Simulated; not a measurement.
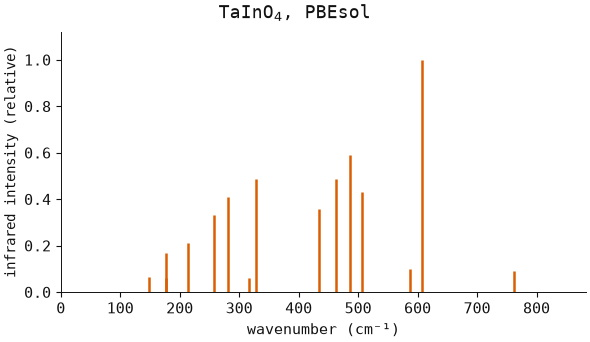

The plot gives the computed infrared spectrum of the zone-centre phonons for TaInO₄, space group P2/c (No. 13). The spectrum is scaled to its strongest line. These are zero-field (TO) frequencies; inactive modes don't show.

Starting cell:
```
CELL_PARAMETERS angstrom
4.83741 0.00000 0.00645
0.00000 5.80171 0.00000
-0.12156 0.00000 5.15980
ATOMIC_POSITIONS crystal
Ta 0.50000 0.67227 0.25000
Ta 0.50000 0.32773 0.75000
In 0.00000 0.17677 0.25000
In 0.00000 0.82323 0.75000
O 0.24031 0.12025 0.59949
O 0.75969 0.12025 0.90051
O 0.75969 0.87975 0.40051
O 0.24031 0.87975 0.09949
O 0.28573 0.39756 0.06394
O 0.71427 0.39756 0.43606
O 0.71427 0.60244 0.93606
O 0.28573 0.60244 0.56394
```

Calculation: infrared-active and silent optical phonons at the zone centre of an insulator with atoms at rest in the given cell, intensity summed over the level, zero macroscopic field, imaginary frequencies are negative; PAW. Level: PBEsol, no spin polarisation.

wave cutoff 420 eV; k mesh 6×4×6; occupations fixed; pressure 0 GPa.

**Which are the strongest infrared lines?**

The strongest infrared line is at 606.6 cm⁻¹, followed by 487.1 (59 % of it), 463.6 (49 % of it) and 329.0 (49 % of it).

Run time: the PBEsol phonon run behind this took 6.9 min of wall time on 4 threads of Intel Xeon Platinum 8175M (Skylake/Cascade Lake), with a peak memory of 3.2 GiB. The command was `dft run input.yaml --threads 4 --pin off --max-ram 12288MiB --backend cpu --events-out ev --progress --plain --runs-dir out`. The host was shared, so the time is rough. The program was a development build.
